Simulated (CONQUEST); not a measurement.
## A series of single points on ZnSiP₂

System: ZnSiP₂ (16 atoms in the cell).
Method: Kohn-Sham DFT of a periodic cell, PBE, PseudoDojo NC PBE, no spin polarisation (CONQUEST 1.3).

The 6 runs differ only in the geometry, by an even scaling of the cell at fixed fractional positions. The structure derives from a Materials Project entry.

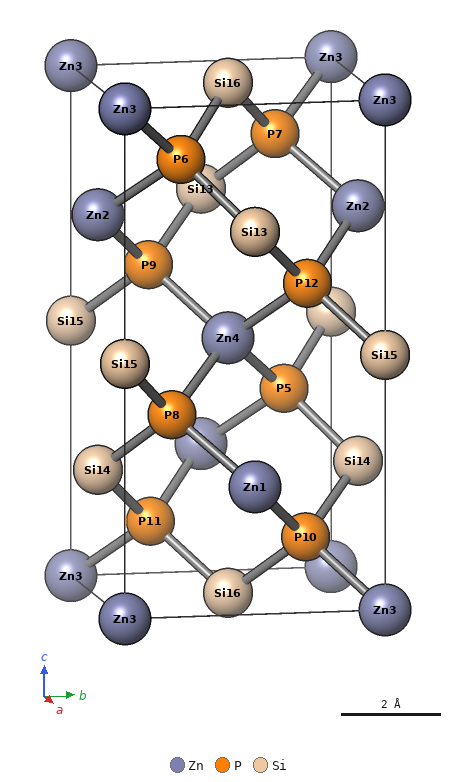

Figure 1. The structure of run 4 (ball-and-stick view of the cell of the calculation, seen slightly off an axis; atoms are numbered from 1 in the order of the input).

**Input of run 4**
```
IO.Title ZnSiP2
IO.Coordinates coords.dat
IO.FractionalAtomicCoords T
IO.Iprint 2
IO.Iprint_init 1
General.NumberOfSpecies 3
General.PseudopotentialType hamann
AtomMove.TypeOfRun static
AtomMove.FullStress T
Grid.PointsAlongX 60
Grid.PointsAlongY 60
Grid.PointsAlongZ 100
DM.SolutionMethod diagon
Diag.MPMesh T
Diag.GammaCentred T
Diag.MPMeshX 5
Diag.MPMeshY 5
Diag.MPMeshZ 3
Diag.kT 0.00183747
minE.SCTolerance 1e-6
SC.MaxIters 100
IO.AtomChargeOutput T
%block ChemicalSpeciesLabel
1 65.390 Zn
2 30.970 P
3 28.090 Si
%endblock
```

Command:
```bash
OMP_NUM_THREADS=1 Conquest
```

Lattice vectors (Å) and fractional positions of run 4:
```
   5.373406    0.000000    0.000000
   0.000000    5.373406    0.000000
   0.000000    0.000000   10.460061
Zn  0.000000  0.500000  0.250000
Zn  0.500000  0.000000  0.750000
Zn  0.000000  0.000000  0.000000
Zn  0.500000  0.500000  0.500000
P   0.250000  0.767301  0.375000
P   0.750000  0.267301  0.875000
P   0.250000  0.732699  0.875000
P   0.750000  0.232699  0.375000
P   0.232699  0.250000  0.625000
P   0.732699  0.750000  0.125000
P   0.267301  0.250000  0.125000
P   0.767301  0.750000  0.625000
Si  0.000000  0.500000  0.750000
Si  0.500000  0.000000  0.250000
Si  0.000000  0.000000  0.500000
Si  0.500000  0.500000  0.000000
```

Run 3 has the same physical settings and fractional positions; its lattice vectors (Å) are:
```
   5.337342    0.000000    0.000000
   0.000000    5.337342    0.000000
   0.000000    0.000000   10.389857
```

**Results, with one run withheld**

| run | volume per atom (Å³) | free energy per atom, from the lowest run given (meV) | pressure (GPa) | gap on the mesh (eV) |
| --- | --- | --- | --- | --- |
| 1 | 17.744 | 56.79 | 10.66 | 1.15 |
| 2 | 18.121 | 34.88 | 8.05 | 1.20 |
| 3 | 18.499 | ? | ? | ? |
| 4 | 18.876 | 7.98 | 3.50 | 1.29 |
| 5 | 19.254 | 1.86 | 1.71 | 1.33 |
| 6 | 19.631 | 0.00 | −0.11 | 1.37 |

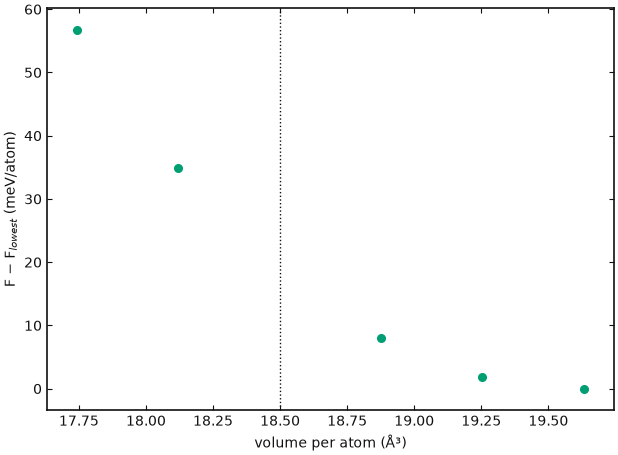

Figure 2. Free energy per atom of the runs given; the dotted line marks run 3.

Fit the runs given and predict run 3.

A cubic polynomial in V^(−2/3) (the Birch–Murnaghan form), fitted to the 5 runs given, misses them by under 0.01 meV per atom. With x = V^(−2/3) − 0.14192 Å⁻², it reads F = 12.292 + 5541.6 x + 6.2998e+05 x² + 1.2448e+06 x³ (meV per atom). At run 3 it gives 18.78 meV per atom, and the run itself gives 18.69. The slope of the fit gives a pressure −dF/dV of 5.67 GPa there, and the run prints 5.67 GPa. The fit has its minimum at 19.621 Å³ per atom, where V d²F/dV² gives 84.1 GPa. Cell shape and fractional positions are held, so this is the stiffness under even scaling; the relaxed bulk modulus wasn't computed. The gap on the mesh goes, without turning, from 1.15 eV in run 1 to 1.37 eV in run 6; run 3 has 1.25 eV. These are gaps of this functional on this mesh, which can miss the band edges; they aren't the measured gap.

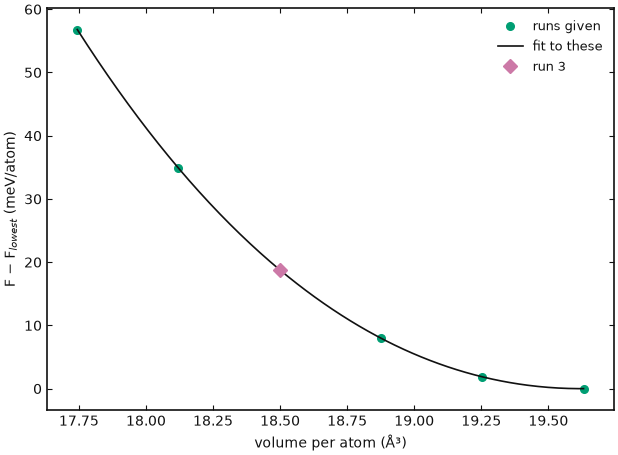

Figure 3. The fit and the withheld run.

**Some lines of the output (run 3)**
```
[...]
      Using Fermi-Dirac smearing
          DFT Total Energy                 :      -908.388360737242579 Ha
          DFT Total Energy                 :      -908.529782436449295 Ha
          DFT Total Energy                 :      -908.545912638508526 Ha
          DFT Total Energy                 :      -908.546506549644732 Ha
          DFT Total Energy                 :      -908.547366274369324 Ha
          DFT Total Energy                 :      -908.547371592547393 Ha
          DFT Total Energy                 :      -908.547371987348470 Ha
      |* DFT total energy        =      -908.547371987348470 Ha
    force: Average pressure:      5.67175056 GPa
```

Notes: With a small basis of atomic orbitals these values can differ much from converged plane-wave results.

Cost: 6 timed runs behind this (PBE equation of state) took 2.9 to 3.4 min of wall time each (median 3.2 min), on one thread of Intel Xeon Platinum 8259CL (Skylake/Cascade Lake). The hosts were shared with other jobs, which can slow a run.
